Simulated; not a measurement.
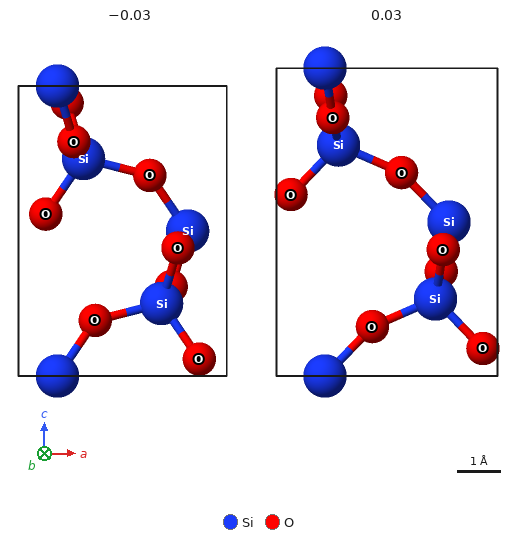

Solid SiO$_{2}$ (set up in P4_32_12), under equal strain along all axes (cell held, atoms relaxed), with energies (extrapolated to zero smearing) counted from the relaxed crystal, which is the row at zero. The picture shows the first and the last member. The picture is a ball-and-stick view of the cell of the calculation, seen along the b axis.

Computed with an electronic-structure code: DFT PBEsol, scalar-relativistic, plane waves, PAW. Settings: plane-wave cutoff 420 eV; k-point mesh 6 × 6 × 4; occupations gaussian; smearing width 0.02 eV; no spin polarisation; atoms relaxed in a fixed cell; force threshold 0.008 eV/Å.

```csv
strain,energy (meV/atom),a (Å),c (Å),band gap (eV)
−0.03,5.68,4.877,6.796,5.68
−0.015,1.47,4.952,6.901,5.63
0.0,0.00,5.028,7.006,5.57
0.015,?,?,?,?
0.03,4.59,5.179,7.216,5.48
```

> Estimate the missing row from the others, and compare with the calculation.

A parabola through three neighbouring rows (−0.015, 0.0, 0.03) gives, with Lagrange weights, (−0.3333)(1.47) + (1.0000)(0.00) + (0.3333)(4.59) = 1.04 meV/atom. The calculation gives 1.08 meV/atom (a = 5.103 Å, c = 7.111 Å). The estimate is 0.04 meV/atom too low. For the gap a parabola through the rows −0.015, 0.0, 0.03 gives 5.52 eV, and the calculation 5.52 eV (semilocal gaps, lower than measured ones as a rule).

The whole series:

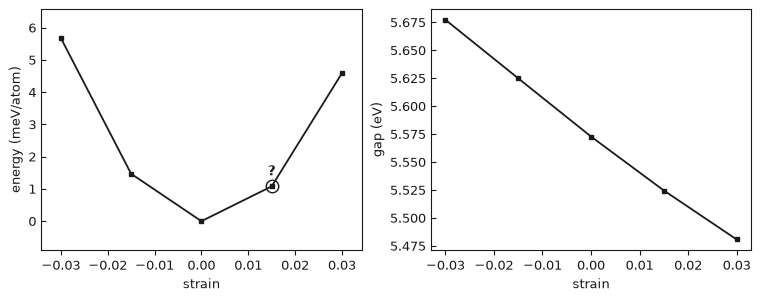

Whether another phase lies lower wasn't checked.

Wall times with 12 atoms in the input, where recorded: PBEsol single point, 11 s; PBEsol relaxation (4 runs), 77 to 84 s each. They ran on 2 threads of Arm Neoverse V1. Launch command: `dft run input.yaml --threads 2 --pin off --max-ram 5120MiB --backend cpu --events-out ev --progress --plain --runs-dir out`. The times give a sense of scale, and aren't a controlled comparison. The hosts were shared, so the times are rough. The program was a development build.
